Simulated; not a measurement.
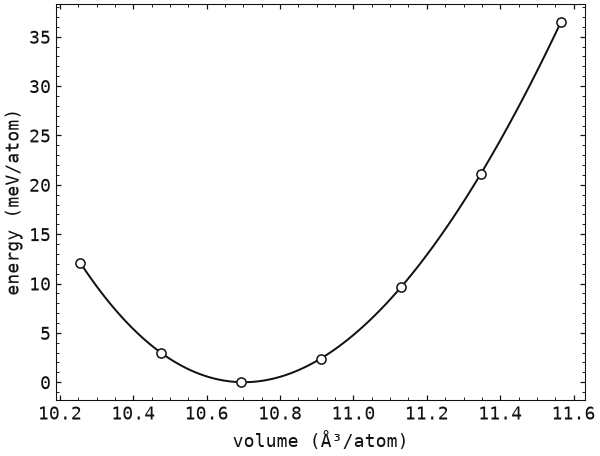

The picture above shows the energy against volume for CrCuO₂, space group R-3m (No. 166).

Structure:
```xyz
4
Lattice="1.4867 0.8583 5.7000 -1.4867 0.8583 5.7000 0.0000 -1.7167 5.7000" Properties=species:S:1:pos:R:3 pbc="T T T"
Cu    0.0000    0.0000    0.0000
Cr    0.0000    0.0000    8.5500
O     0.0000    0.0000   15.2546
O     0.0000    0.0000    1.8454
```

How it was computed, with an electronic-structure code: all-electron LAPW DFT, collinear spins; energies at scaled volumes of the given cell, shape and fractions fixed, counted from the fit's minimum, third-order Birch-Murnaghan fit. Level: PBEsol, collinear spin.

- k mesh: 10×10×10
- occupations: Fermi–Dirac
- smearing width: 0.05 eV
- potentials: all electron LAPW, scalar relativistic
- program settings: basis error eV/atom 0.001

From this curve and the settings, what does the calculation give for the pressure at the same points?

The pressure falls from 9.04 GPa at volume 10.26 Å³/atom to −12.59 GPa at 11.57 Å³/atom, and changes sign near 10.70 Å³/atom.

```json
{"volume (Å³/atom)": "10.26", "pressure (GPa)": "9.04"}
{"volume (Å³/atom)": "10.47", "pressure (GPa)": "4.34"}
{"volume (Å³/atom)": "10.69", "pressure (GPa)": "0.15"}
{"volume (Å³/atom)": "10.91", "pressure (GPa)": "-3.59"}
{"volume (Å³/atom)": "11.13", "pressure (GPa)": "-6.94"}
{"volume (Å³/atom)": "11.35", "pressure (GPa)": "-9.92"}
{"volume (Å³/atom)": "11.57", "pressure (GPa)": "-12.59"}
```

Note: the atomic fractions, and in a volume scan the shape, are frozen while scaling, which makes layered, chain and framework solids too stiff.

Cost: a run of the PBEsol equation of state behind this (4 atoms in its input) took 6.4 min of wall time on 4 threads of Arm Neoverse V2. The host was shared, and the program was a development build.
